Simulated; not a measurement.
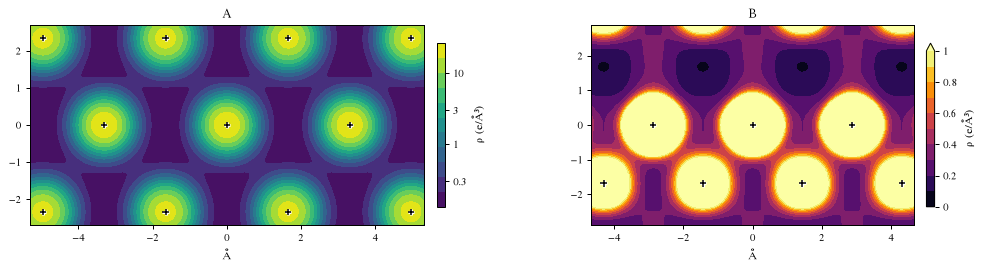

The valence pseudo-density of 2 systems, each on a plane through atoms (crosses mark nuclei in the plane).

Method: DFT, PBEsol, PAW with the program's default frozen-core files, scalar-relativistic; relaxation of cell and atoms.

System 1: CdAg, the (101) plane of the conventional cell. Space group Pm-3m; computed without spin polarisation.

```yaml
crystal:
  lattice:
    - [3.30809, 0.00000, 0.00000]
    - [0.00000, 3.30809, 0.00000]
    - [0.00000, 0.00000, 3.30809]
  atoms:
    - { symbol: Cd, position: [0.50000, 0.50000, 0.50000] }
    - { symbol: Ag, position: [0.00000, 0.00000, 0.00000] }
```

System 2: TaN, the (110) plane of the conventional cell. Space group P-6m2.

```
Ta N
1.0
     2.92396    0.00000    0.00000
    -1.46198    2.53223    0.00000
     0.00000    0.00000    2.87078
Ta N
1 1
Direct
  0.00000 0.00000 0.50000
  0.66667 0.33333 0.00000
```

Which map belongs to which system?

Panel A is system 1, CdAg: the plane holds Cd and Ag. Cd–Ag (2.86 Å): the density is about 0.23 e/Å³ at the midpoint. Panel B is system 2, TaN: the plane holds Ta and N. Ta–N (2.22 Å): the density is about 0.56 e/Å³ at the midpoint.

Time and hardware: of two timed runs behind this (PBEsol relaxation; inputs of 2 atoms), the shorter took 11 s of wall time and the longer 40 s, on one thread of Arm Neoverse V2 or Intel Xeon Platinum 8488C (Sapphire Rapids). The hosts were shared, so the times are rough. The program was a development build.
